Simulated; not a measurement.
# Energy of SrO along a shift of atoms along one path

System: SrO (Imm2, 2 atoms in the cell).
Method: DFT PBE, scalar-relativistic, plane waves, PAW, no spin polarisation.

The 8 runs differ only in the geometry, by a shift of atoms along one path in a fixed cell. The shift s is measured from run 5: O2 moves along the Cartesian direction (0.00, −0.71, −0.71). The structure derives from an entry of the Crystallography Open Database.

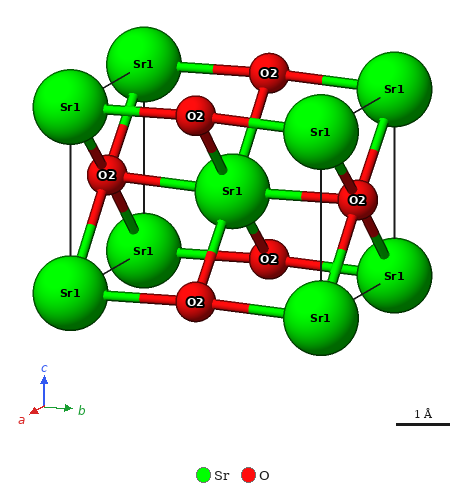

Figure 1. The structure of run 5 (ball-and-stick view of the cell 2 times as large as that of the calculation, set on its symmetry axes, seen slightly off an axis; atoms are numbered from 1 in the order of the input).

### Input of run 5
```yaml
crystal:
  lattice:
    - [0.0, 2.5973917585, 2.5973917585]
    - [2.5973917585, 0.0, 2.5973917585]
    - [2.5973917585, 2.5973917585, 0.0]
  atoms:
    - { symbol: Sr, position: [0.0, 0.0, 0.0] }
    - { symbol: O, position: [0.4795822065, 0.5, 0.5] }
basis:
  ecutwfc: 420
kpoints:
  mp_grid: { grid: [8, 8, 8] }
hamiltonian:
  xc: pbe
scf:
  occupations: { method: gaussian, width: 0.05 }
output:
  forces: true
  stress: true
  eigenvalues: true
```

Run 2 differs from it as follows:
```diff
-    - { symbol: O, position: [0.4795822065, 0.5, 0.5] }
+    - { symbol: O, position: [0.5272237247, 0.5, 0.5] }
```

### Results, with one run withheld

| run | shift s of O2 (Å) | free energy per atom, from the lowest run given (meV) | pressure (GPa) | gap on the mesh (eV) | force along the path (eV/Å) |
| --- | --- | --- | --- | --- | --- |
| 1 | −0.2750 | 18.76 | 0.96 | 3.56 | 0.404 |
| 2 | −0.1750 | ? | ? | ? | ? |
| 3 | −0.0500 | 0.00 | 0.02 | 3.33 | −0.045 |
| 4 | −0.0250 | 0.84 | 0.07 | 3.34 | −0.090 |
| 5 | 0.0000 | 2.25 | 0.14 | 3.36 | −0.136 |
| 6 | 0.0500 | 6.88 | 0.37 | 3.42 | −0.235 |
| 7 | 0.0750 | 10.14 | 0.54 | 3.46 | −0.288 |
| 8 | 0.1000 | 14.09 | 0.73 | 3.51 | −0.344 |

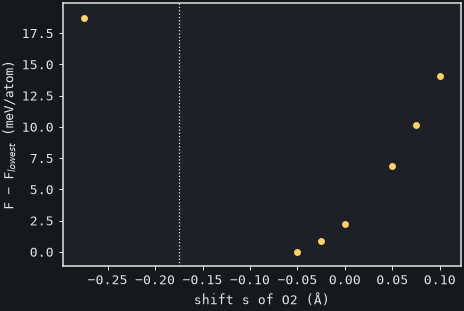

Figure 2. Free energy per atom of the runs given; the dotted line marks run 2.

Fit the runs given and predict run 2.

A cubic polynomial in the coordinate, fitted to the 7 runs given, misses them by at most 0.02 meV per atom. With x = s + 0.0179, it reads F = 1.16 + 50.972 x + 486.53 x² + 85.644 x³ (meV per atom). At run 2 it gives 4.83 meV per atom, and the run itself gives 4.26. The slope of the fit gives a force −dF/ds of 0.191 eV/Å along the path (summed over the atoms that move), and the printed forces give 0.185 eV/Å. The fit has its minimum at s = −0.0710 Å. The gap on the mesh lies between 3.33 eV (run 3) and 3.56 eV (run 1); run 2 has 3.39 eV. These are gaps of this functional on this mesh, which can miss the band edges; they aren't the measured gap.

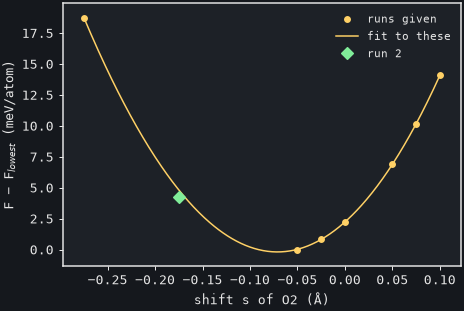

Figure 3. The fit and the withheld run.

### Output, shortened to warnings, some set-up lines, iterations and results (run 2)
```
Basis set: ecut = 420 eV, 701 PW (Γ), exchange–correlation on 50×50×50 points (8 copies of the dense FFT grid, shifted against one another)
Symmetry: 4 space group operations
k-points: 95 of 512 (time reversal used)
Initial density: superposition of atomic densities (neutral atoms: chi_scale 0, normalization atom), corrected by the library's trained network
[...]
SCF iter   1: F=—  HF=-4114.618642 eV  |F-HF|=—  |Δ(HF+E_count)|=         —  Δρ=3.93e-4  dr2=1.18e-5  ethr=1.77e-3  ⟨swp⟩=8.4  Hψ=9171  notcnv=0
SCF iter   2: F=—  HF=-4114.619569 eV  |F-HF|=—  |Δ(HF+E_count)|=   9.27e-4  Δρ=4.29e-4  dr2=6.77e-5  ethr=7.37e-8  ⟨swp⟩=4.2  Hψ=3782  notcnv=0
SCF iter   3: F=—  HF=-4114.619604 eV  |F-HF|=—  |Δ(HF+E_count)|=   3.53e-5  Δρ=1.30e-4  dr2=2.67e-6  ethr=7.37e-8  ⟨swp⟩=2.5  Hψ=1965  notcnv=0
SCF iter   4: F=—  HF=-4114.619622 eV  |F-HF|=—  |Δ(HF+E_count)|=   1.78e-5  Δρ=6.69e-5  dr2=1.04e-6  ethr=1.67e-8  ⟨swp⟩=3.0  Hψ=1888  notcnv=0
SCF iter   5: F=—  HF=-4114.619623 eV  |F-HF|=—  |Δ(HF+E_count)|=   6.47e-7  Δρ=2.92e-5  dr2=2.43e-7  ethr=6.50e-9  ⟨swp⟩=2.0  Hψ=1420  notcnv=0
SCF iter   6: F=-4114.619623 eV  HF=-4114.619623 eV  |F-HF|=2.46e-8  |Δ(HF+E_count)|=   4.08e-8  Δρ=9.33e-6  dr2=3.05e-8  ethr=6.25e-10  ⟨swp⟩=6.2  Hψ=5492  notcnv=0
SCF 1 converged in 6 iterations: F = -4114.619623 eV  dr2 = 3.05e-8
SCF converged after 6 iterations
Free energy (F): -4114.619623 eV
Harris-Foulkes:  -4114.619623 eV  (|F-HF|=2.46e-8)
Internal energy: -4114.619623 eV  (E = F + TS)
E sigma→0 (E₀):  -4114.619623 eV
Fermi energy:    9.276985 eV
--- Per-component energies (eV) ---
  E_band       = -63.915668
  E_kinetic    = 422.234925
  E_local      = -879.581306  (includes V_loc(G=0)·N_el)
  E_nonlocal   = 250.062066
  E_hartree    = 239.024219
  E_xc         = -249.147148
  E_vxc        = -258.857226  (∫ρ·V_xc dr)
  E_paw        = -2852.279295  (= ΣΔE_a)
  E_vpaw       = -75.822277  (= ΣTr[D̂ρ^β])
  E_aug_tail   = 0.002366  (compensation charges beyond the density's cutoff)
  E_ewald      = -1044.935450
  E_smearing   = -0.000000  (= −TS)
  E_closure    = 0.000000  (closes the sum)
  Σ components = -4114.619623   (vs F -4114.619623, Δ=0.00e0)
--- Forces (eV/Å), atoms counted from 1 ---
  atom   1  Sr     0.00000000     0.13048995     0.13048995
  atom   2  O      0.00000000    -0.13051685    -0.13051685
  max |Σ_I F_I| component: 2.69e-5 eV/Å
--- Stress (GPa, compression-positive) ---
       -0.070752       0.000000      -0.000000
        0.000000       0.398734      -0.050101
       -0.000000      -0.050101       0.398734
  P = ⅓ Tr σ = 0.2422 GPa (2.422 kbar)
```

Cost: 8 timed runs behind this (PBE single point; inputs of 2 atoms) took 3.5 to 3.8 s of wall time each (median 3.5 s), on one thread (processor not recorded). The program was a development build.
